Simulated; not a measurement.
Input

```
crystal:
  lattice:
    - [6.6375792808, 0.0, 0.0]
    - [0.0, 6.6375792808, 0.0]
    - [0.0, 0.0, 20.9781844606]
  atoms:
    - { symbol: Ta, position: [0.25, 0.75, 0.3813485392] }
    - { symbol: Ta, position: [0.25, 0.25, 0.3813485392] }
    - { symbol: Ta, position: [0.75, 0.75, 0.3813485392] }
    - { symbol: Ta, position: [0.75, 0.25, 0.3813485392] }
    - { symbol: Ta, position: [0.5, 0.5, 0.4604495131] }
    - { symbol: Ta, position: [0.5, 0.0, 0.4604495131] }
    - { symbol: Ta, position: [0.0, 0.5, 0.4604495131] }
    - { symbol: Ta, position: [0.0, 0.0, 0.4604495131] }
    - { symbol: Ta, position: [0.75, 0.25, 0.5395504869] }
    - { symbol: Ta, position: [0.75, 0.75, 0.5395504869] }
    - { symbol: Ta, position: [0.25, 0.25, 0.5395504869] }
    - { symbol: Ta, position: [0.25, 0.75, 0.5395504869] }
    - { symbol: Ta, position: [0.0, 0.0, 0.6186514608] }
    - { symbol: Ta, position: [0.0, 0.5, 0.6186514608] }
    - { symbol: Ta, position: [0.5, 0.0, 0.6186514608] }
    - { symbol: Ta, position: [0.5, 0.5, 0.6186514608] }
basis:
  ecutwfc: 420
kpoints:
  mp_grid: { grid: [3, 3, 1] }
hamiltonian:
  xc: pbe
scf:
  occupations: { method: gaussian, width: 0.1 }
output:
  forces: true
  eigenvalues: true
  write_density: true
  write_potential: true
  elf: true
  volumetric_format: npy
relax:
  adjacent_minimum: "off"
  f_tol: 0.03
  max_steps: 70
  constraints: [{ sites: [0, 1, 2, 3, 4, 5, 6, 7] }]
efield:
  axis: 3
  dipole_correction: true
  ramp_width: 0.04
```

Launched as:

```sh
dft run input.yaml --threads 4 --pin off --max-ram 10240MiB --backend cpu --events-out ev --progress --plain --runs-dir out
```

The fields are those of the run's last geometry, not of the input's.

Relaxed with some atoms or directions held in place (force components of up to 0.8 eV/Å remain).

Theory: DFT PBE, scalar-relativistic, plane waves, PAW.

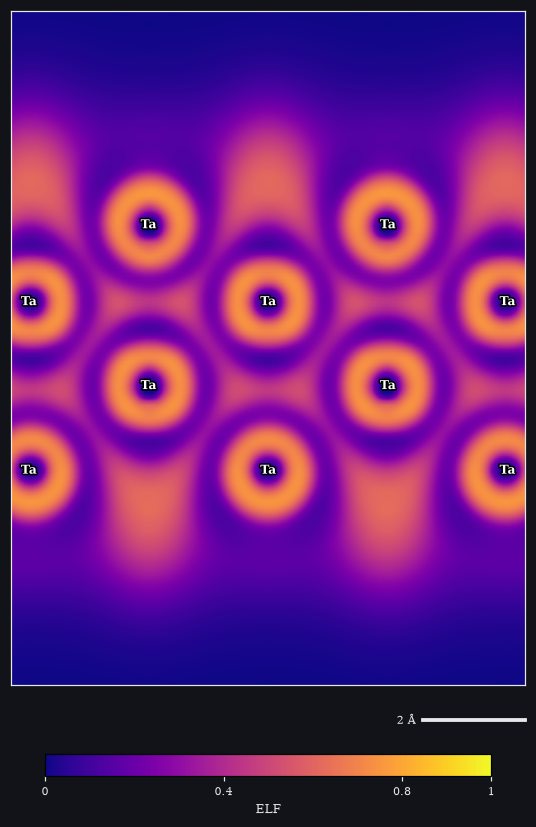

Ta (slab). Electron localisation function on the (110) plane of the calculation cell, a cut from vacuum to vacuum.

In a PAW calculation such maps are meaningful between the atoms, not at the nuclei.

> Interpret the plot.

The plane passes through Ta nuclei. Ta–Ta (2.79 Å): the ELF is about 0.30 at the midpoint: no shared electron pair shows on this line. Ta–Ta (2.87 Å): the ELF is about 0.30 at the midpoint. Ta–Ta (3.15 Å): the ELF is about 0.40 at the midpoint. The features right at Ta lie inside the PAW spheres, where the map follows smoothed inner orbitals and isn't to be read closely.

Timing: a run of the PBE relaxation behind this (16 atoms in its input) needed 48 s of wall time on 4 threads of Intel Xeon Platinum 8259CL (Skylake/Cascade Lake), with a peak memory of 1.7 GiB. The host was shared, so the time is rough. The program was a development build.
